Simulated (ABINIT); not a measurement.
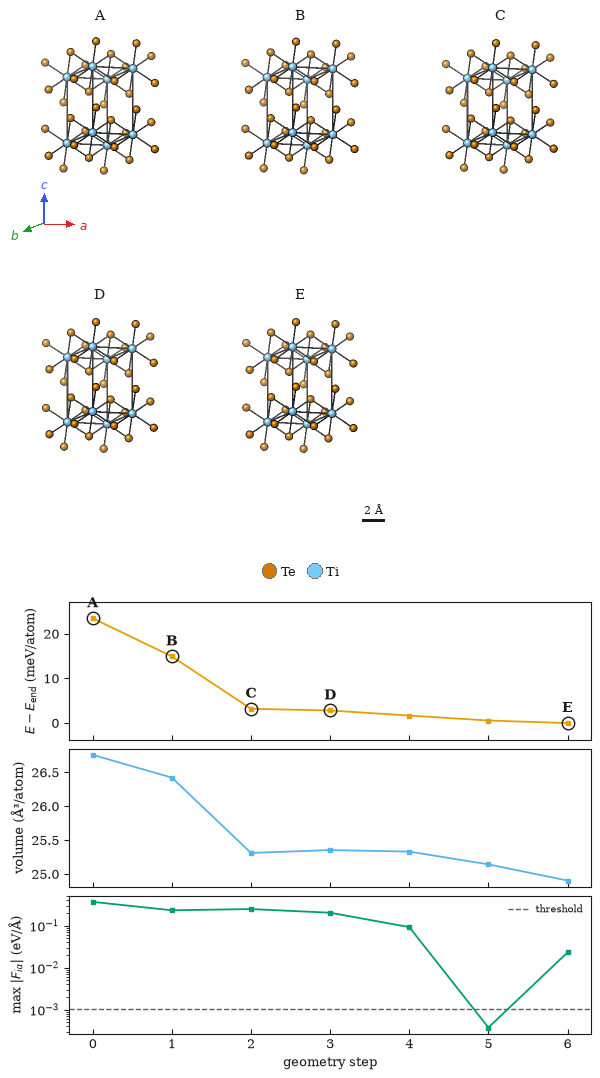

Frames of a relaxation of crystalline TiTe$_{2}$ (set up in P-3m1), marked on the history of the run. A ball-and-stick model of the cell of the calculation, seen from a free direction.

The run lets cell and atoms move.

Method: ABINIT, Kohn-Sham DFT of a periodic cell, LDA, PseudoDojo NC SR LDA v0.4.1 standard.

Input
```
pp_dirpath "./"
pseudos "Te.upf, Ti.upf"

acell 3*1.0
rprim
     7.1374955727     0.0000000000     0.0000000000
    -3.5687477864     6.1812524854     0.0000000000
     0.0000000000     0.0000000000    12.2794403578
ntypat 2
znucl 52 22
natom 3
typat 1 1 2
chkprim 0
chksymtnons 0
tolsym 1.0e-6
xred
            1/3            2/3   0.7372000000
            2/3            1/3   0.2628000000
            0.0            0.0            0.0

ecut 42.0
ecutsm 0.5

kptopt 1
ngkpt 6 6 3
nshiftk 1
shiftk 0.0 0.0 0.0

ixc 7

nband 27
occopt 3
tsmear 0.00183747

nstep 80
tolvrs 1.0e-12

iomode 3
prteig 0
prtebands 0
prtwf 0
prtden 0

ionmov 2
optcell 2
ntime 50
tolmxf 2.0e-5
dilatmx 1.08
```

Command:
```bash
abinit run.abi > log 2>&1
```

**What happens along the run?**

The run was cut off at its time limit before the relaxation converged, so the last structure is only a point on the way. The energy falls by 23.5 meV per atom in 6 geometry steps. The largest force component goes from 0.37 to 0.023 eV/Å. Pressure: −4.12 GPa at the start and −0.27 GPa at the end. The largest moves relative to the cell, 0.025 Å, are those of Te atoms. Ti stays in place. Cell: a = b 3.777 → 3.687 Å (−2.4 %), c 6.498 → 6.347 Å (−2.3 %). Volume −6.9 %. Among the contacts that change: Te–Ti 2.770 → 2.720 Å. The space group stays P-3m1 (No. 164). The run took 25 min on 1 thread of Arm Neoverse V1 (shared host), peak memory 0.16 GiB. From step 0 to 1: volume −1.3 %, energy −8.5 meV per atom. From step 1 to 2: volume −4.2 %, energy −11.7 meV per atom. From step 2 to 3: volume +0.2 %, energy −0.4 meV per atom. From step 3 to 6: Te atoms move most (0.04 Å), volume −1.8 %, energy −2.8 meV per atom.

Limits of the set-up: without a dispersion correction the spacing of layers or molecules that only dispersion holds together is unreliable.
